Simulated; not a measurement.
## Electronic structure of HC8 (slab) in real space

```
C H
1.0
     4.93130    0.00000    0.00000
    -2.46565    4.27064    0.00000
     0.00000    0.00000   15.50003
C H
8 1
Direct
  0.33333 0.16667 0.25807
  0.33333 0.66667 0.25807
  0.83333 0.16667 0.25807
  0.83333 0.66667 0.25807
  0.16667 0.33333 0.25807
  0.16667 0.83333 0.25807
  0.66667 0.33333 0.25807
  0.66667 0.83333 0.25807
  0.50000 0.25000 0.33168
```

Relaxed with some atoms or directions held in place (force components of up to 1.5 eV/Å remain); PAW files of the earlier set (soft_1); the program warned that a starting moment wasn't kept; spin-polarised, but the moments vanished.

Theory: DFT PBE+D3(BJ), scalar-relativistic, plane waves, PAW.

In a PAW calculation such maps are meaningful between the atoms, not at the nuclei.

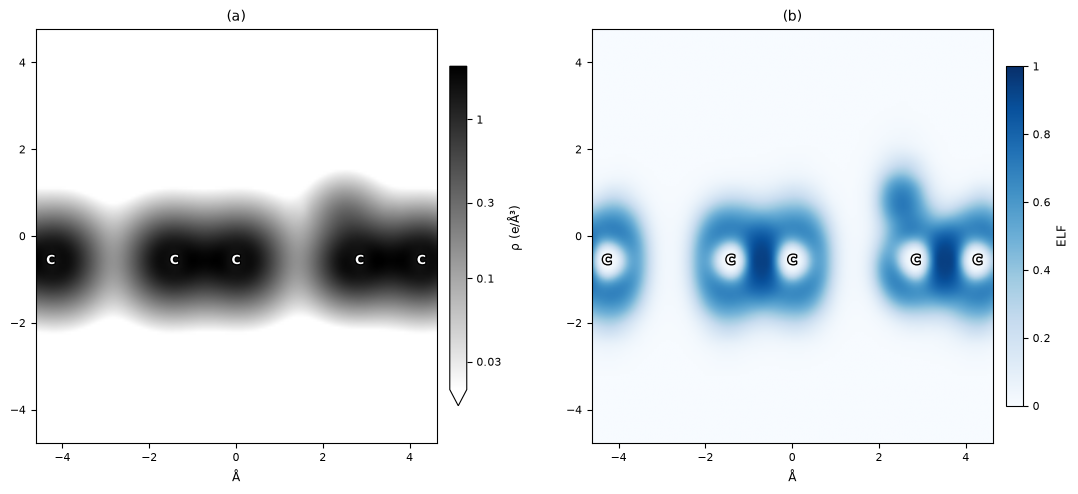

Figure 1. (a) valence charge density (pseudo); (b) ELF on the (110) plane of the calculation cell, a cut from vacuum to vacuum.

Question: Read the bonding off the picture.

Answer: The plane passes through C nuclei.
C–C (1.42 Å): ρ is about 2 e/Å³ halfway; the ELF peaks at about 0.95 between the atoms.
The density dies away to nearly zero in the vacuum.

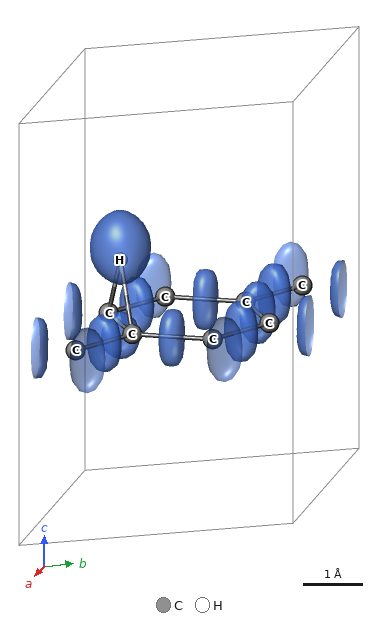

Figure 2. Isosurface of the ELF at 0.85 (blue), seen slightly off an axis. Only the valence region is drawn (cores and ρ < 0.01 e/Å³ removed). Sticks mark near contacts.

Question: Identify the bonds, lone pairs and shells in this picture.

Answer: At this value the surface marks out twelve regions between bonded C–C atoms and one region around a hydrogen nucleus, counted in one cell of 9 atoms. Counts are for one cell; the picture repeats the cell along the surface.


C–H (1.34 Å): the ELF climbs to about 1 towards the hydrogen, as it does in any bond to H.

Question: Does the calculation make it a metal, or give it a gap?

Answer: It is gapless in this calculation (a metal or semimetal).

Timing: the PBE+D3(BJ) relaxation behind this (9 atoms in its input) took 6.3 min (wall time) on one thread of Arm Neoverse N1, with a peak memory of 0.55 GiB. Command: `dft run input.yaml --threads 1 --pin off --max-ram 3072MiB --backend cpu --events-out ev --progress --plain --runs-dir out`. The host was shared, so the time is rough. The program was a development build.
